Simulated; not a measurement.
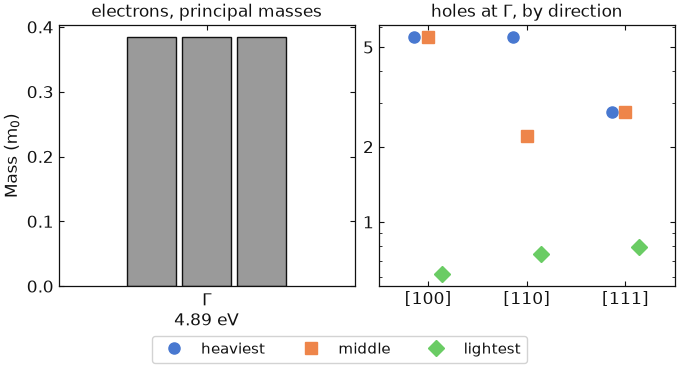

Effective masses at the band extrema of rocksalt RbBr, space group Fm-3m, 2 atoms in the primitive cell, in a cell relaxed beforehand (cubic a = 6.923 Å), in units of the free-electron mass, from finite differences of the levels. Left, the three principal masses of each conduction valley, with its energy above the valence top; right, the masses of the bands that meet at the valence top.

Level of theory: r2SCAN, built-in PAW set, no spin polarisation, no spin-orbit coupling, 6×6×6 k mesh, 500 eV cutoff, fixed occupations.

What are the masses of the lowest valley?

Answer. It lies at Γ, 4.89 eV above the valence top, and is isotropic with m* = 0.384.

How do the hole masses depend on direction?

Answer. Along [100] 5.49, 5.49 and 0.618; along [110] 5.49, 2.21 and 0.742; along [111] 2.76, 2.76 and 0.795.

Spin-orbit coupling is left out, which matters for Br. The PAW data sets were made with another functional. LDA, GGA and most meta-GGA functionals understate gaps. Without spin-orbit coupling the bands that meet at the top aren't the heavy and light holes of experiment. An understated gap makes light masses too light.

Run time: the run behind this (2 atoms in its input) needed 5.7 s on one thread of Arm Neoverse V2, with a peak memory of 0.41 GiB. Launch command: `dft run input.yaml --threads 1 --pin off --max-ram 3072MiB --backend cpu --events-out ev --progress --plain --runs-dir out`. The host was shared, and the program was a development build.
